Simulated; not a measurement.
**What a change does: single-point calculation on Nb**

System: Nb (1 atom in the cell).
Method of run A: Kohn-Sham DFT of a periodic cell, PBEsol, all-electron LAPW, scalar-relativistic, no spin polarisation.

The structure derives from an entry of the Crystallography Open Database. Text and figures count atoms from 1; the logs count them from 0 in places.

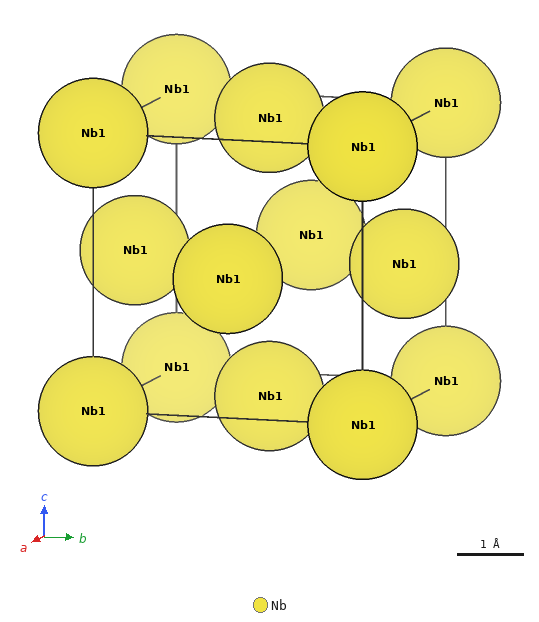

Fig. 1: The input geometry (spheres-only view of the cell 4 times as large as that of the calculation, set on its symmetry axes, seen slightly off an axis; atoms are numbered from 1 in the order of the input).

**The input, run A**
```yaml
crystal:
  lattice:
    - [0.0, 2.1428321391, 2.1428321391]
    - [2.1428321391, 0.0, 2.1428321391]
    - [2.1428321391, 2.1428321391, 0.0]
  atoms:
    - { symbol: Nb, position: [0.0, 0.0, 0.0] }
kpoints:
  mp_grid: { grid: [11, 11, 11] }
scf:
  occupations: { method: fermi_dirac, width: 0.05 }
hamiltonian:
  xc: pbesol
  pseudopotentials: { kind: all_electron, lapw: { basis_error: 0.001 } }
output:
  forces: true
  stress: true
  eigenvalues: true
```

Launched with:
```bash
dft run input.yaml --threads 1 --pin off --max-ram 3072MiB --backend cpu --events-out ev --progress --plain --runs-dir out
```

Hardware: 1 thread of Arm Neoverse V1, 112 GiB of memory available, shared host.

**Output, shortened to warnings, some set-up lines, iterations and results (run A)**
```
Basis set: ecut = 194.79820402851954 eV, 113 PW (Γ), exchange–correlation at level 2
Symmetry: 48 space group operations
k-points: 56 of 1331
Initial density: superposition of atomic densities (chi_scale 0.1, normalization cell)
[...]
SCF iter   1: F=—  HF=-103889.084528 eV  |F-HF|=—  |Δ(HF+E_count)|=         —  Δρ=3.85e-2  dr2=1.91e-1  ethr=8.27e-4  ⟨swp⟩=2.6  Hψ=5870  notcnv=0
SCF iter   2: F=—  HF=-103888.520691 eV  |F-HF|=—  |Δ(HF+E_count)|=   5.64e-1  Δρ=1.57e-2  dr2=3.85e-2  ethr=8.27e-4  ⟨swp⟩=2.4  Hψ=2822  notcnv=0
SCF iter   3: F=—  HF=-103888.499964 eV  |F-HF|=—  |Δ(HF+E_count)|=         —  Δρ=5.84e-3  dr2=5.65e-3  ethr=1.67e-4  ⟨swp⟩=2.0  Hψ=2559  notcnv=0
SCF iter   4: F=—  HF=-103888.499120 eV  |F-HF|=—  |Δ(HF+E_count)|=   8.44e-4  Δρ=6.46e-4  dr2=7.68e-5  ethr=3.35e-7  ⟨swp⟩=2.0  Hψ=4365  notcnv=0
SCF iter   5: F=—  HF=-103888.499110 eV  |F-HF|=—  |Δ(HF+E_count)|=   1.01e-5  Δρ=4.16e-5  dr2=3.48e-7  ethr=3.34e-7  ⟨swp⟩=2.0  Hψ=2575  notcnv=0
SCF iter   6: F=-103888.499110 eV  HF=-103888.499110 eV  |F-HF|=2.91e-9  |Δ(HF+E_count)|=   5.37e-8  Δρ=1.07e-6  dr2=1.50e-10  ethr=1.51e-9  ⟨swp⟩=2.0  Hψ=2575  notcnv=0
SCF 1 converged in 6 iterations: F = -103888.499110 eV  dr2 = 1.50e-10
SCF converged after 6 iterations
Free energy (F): -103888.499110 eV
Harris-Foulkes:  -103888.499110 eV  (|F-HF|=2.91e-9)
Internal energy: -103888.486146 eV  (E = F + TS)
E sigma→0 (E₀):  -103888.492628 eV
Entropy (-TS):   -0.012964 eV (-12.964 meV/atom)
Fermi energy:    18.225041 eV
--- Per-component energies (eV) ---
  E_band       = -1810.329904
  E_kinetic    = 107467.983773
  E_xc         = -3180.946132
  E_electrostatic = -208175.523786  (all electrons and nuclei)
  E_smearing   = -0.012964  (= −TS)
  E_closure    = 0.000000  (closes the sum)
  E_atoms      = -103878.004289  (free atoms, spherical and without spin; not in F)
  Σ components = -103888.499110   (vs F -103888.499110, Δ=0.00e0)
  Basis errors (estimates in eV, not in F): energy 2.0e-4 per atom: plane waves 1.6e-4 (8.1e-5 summed), levels above the bands 2.6e-93, relativity 2.0e-8, radial functions 4.3e-5, core shells 7.2e-7; eigenvalues (radial functions only) 2.8e-6; not estimated: angular momenta, meshes, grids; target …
--- Forces (eV/Å), atoms counted from 1 ---
  atom   1  Nb     0.00000000    -0.00000000    -0.00000000
  max |Σ_I F_I| component: 2.05e-31 eV/Å
--- Stress (GPa, compression-positive) ---
      -12.708284       0.000000      -0.000000
        0.000000     -12.708284       0.000000
       -0.000000       0.000000     -12.708284
  P = ⅓ Tr σ = -12.7083 GPa (-127.083 kbar)
```

Run B used a changed input.

**The two runs side by side**

| quantity | run A | run B |
| --- | --- | --- |
| outcome | converged | converged |
| free energy per atom (eV) | −103888.4991 | −103835.7019 |
| energy per atom, smearing taken to zero (eV) | −103888.4926 | −103835.6955 |
| gap on the mesh (eV) | 0.00 | 0.00 |
| pressure (GPa) | −12.71 | −16.13 |
| largest force (eV/Å) | 0.000 | 0.000 |
| SCF iterations | 6 | 6 |
| irreducible k-points | 56 | 56 |
| plane waves at Γ | 113 | 113 |
| wall time (shared host) | 4 s | 3.9 s |

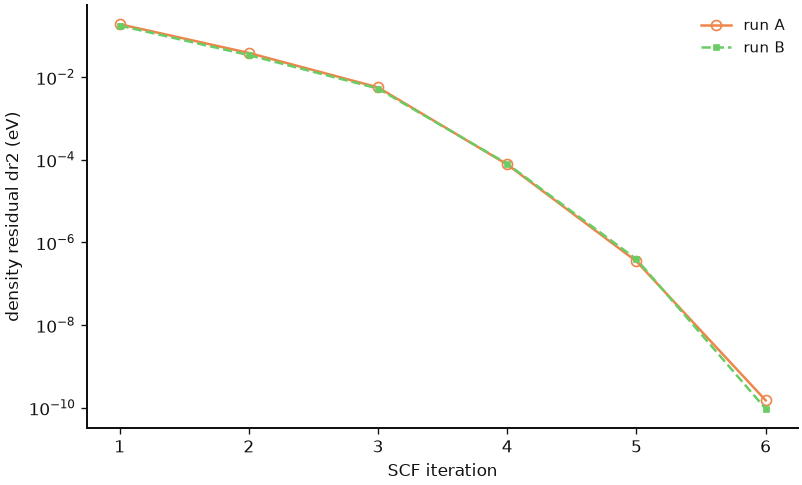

Fig. 2: Convergence of the two runs: density residual dr2 against the SCF iteration. Run A takes 6 iterations in all, and run B takes 6.

What was changed in the input?

The change (lines with − go, lines with + come):
```diff
-  xc: pbesol
+  xc: lda
```

The total energies belong to different methods, so their difference says nothing on which is more stable or more accurate. The pressure goes from −12.71 to −16.13 GPa. The functional changes from PBEsol to LDA. Along LDA, PBEsol, PBE and RPBE the binding weakens and the preferred volume grows, so the same cell is under more pressure with the later ones. The number of SCF iterations is the same.

**Output, shortened to warnings, some set-up lines, iterations and results (run B)**
```
Basis set: ecut = 194.45823269061964 eV, 113 PW (Γ), exchange–correlation at level 2
Symmetry: 48 space group operations
k-points: 56 of 1331
Initial density: superposition of atomic densities (chi_scale 0.1, normalization cell)
[...]
SCF iter   1: F=—  HF=-103836.284897 eV  |F-HF|=—  |Δ(HF+E_count)|=         —  Δρ=3.72e-2  dr2=1.77e-1  ethr=7.67e-4  ⟨swp⟩=2.6  Hψ=5875  notcnv=0
SCF iter   2: F=—  HF=-103835.723549 eV  |F-HF|=—  |Δ(HF+E_count)|=   5.61e-1  Δρ=1.48e-2  dr2=3.41e-2  ethr=7.67e-4  ⟨swp⟩=2.4  Hψ=2821  notcnv=0
SCF iter   3: F=—  HF=-103835.702930 eV  |F-HF|=—  |Δ(HF+E_count)|=         —  Δρ=5.67e-3  dr2=5.29e-3  ethr=1.48e-4  ⟨swp⟩=2.0  Hψ=2567  notcnv=0
SCF iter   4: F=—  HF=-103835.701857 eV  |F-HF|=—  |Δ(HF+E_count)|=   1.07e-3  Δρ=6.58e-4  dr2=7.96e-5  ethr=3.47e-7  ⟨swp⟩=2.0  Hψ=4366  notcnv=0
SCF iter   5: F=—  HF=-103835.701850 eV  |F-HF|=—  |Δ(HF+E_count)|=   7.13e-6  Δρ=4.40e-5  dr2=3.92e-7  ethr=3.46e-7  ⟨swp⟩=2.0  Hψ=2575  notcnv=0
SCF iter   6: F=-103835.701850 eV  HF=-103835.701850 eV  |F-HF|=1.19e-9  |Δ(HF+E_count)|=   2.05e-8  Δρ=1.13e-6  dr2=9.39e-11  ethr=1.71e-9  ⟨swp⟩=2.6  Hψ=2606  notcnv=0
SCF 1 converged in 6 iterations: F = -103835.701850 eV  dr2 = 9.39e-11
SCF converged after 6 iterations
Free energy (F): -103835.701850 eV
Harris-Foulkes:  -103835.701850 eV  (|F-HF|=1.19e-9)
Internal energy: -103835.689143 eV  (E = F + TS)
E sigma→0 (E₀):  -103835.695497 eV
Entropy (-TS):   -0.012707 eV (-12.707 meV/atom)
Fermi energy:    18.083441 eV
--- Per-component energies (eV) ---
  E_band       = -1814.412580
  E_kinetic    = 107389.155429
  E_xc         = -3127.447012
  E_electrostatic = -208097.397561  (all electrons and nuclei)
  E_smearing   = -0.012707  (= −TS)
  E_closure    = 0.000000  (closes the sum)
  E_atoms      = -103824.909646  (free atoms, spherical and without spin; not in F)
  Σ components = -103835.701850   (vs F -103835.701850, Δ=0.00e0)
  Basis errors (estimates in eV, not in F): energy 2.1e-4 per atom: plane waves 1.7e-4 (8.4e-5 summed), levels above the bands 1.9e-93, relativity 2.0e-9, radial functions 4.2e-5, core shells 7.3e-7; eigenvalues (radial functions only) 2.9e-6; not estimated: angular momenta, meshes, grids; target …
--- Forces (eV/Å), atoms counted from 1 ---
  atom   1  Nb     0.00000000    -0.00000000     0.00000000
  max |Σ_I F_I| component: 9.04e-32 eV/Å
--- Stress (GPa, compression-positive) ---
      -16.134997      -0.000000       0.000000
       -0.000000     -16.134997       0.000000
        0.000000       0.000000     -16.134997
  P = ⅓ Tr σ = -16.1350 GPa (-161.350 kbar)
```

For run A: The cell is under a tension of 12.7 GPa at this level, so it is not at its volume of zero pressure. For run B: The cell is under a tension of 16.1 GPa at this level, so it is not at its volume of zero pressure.
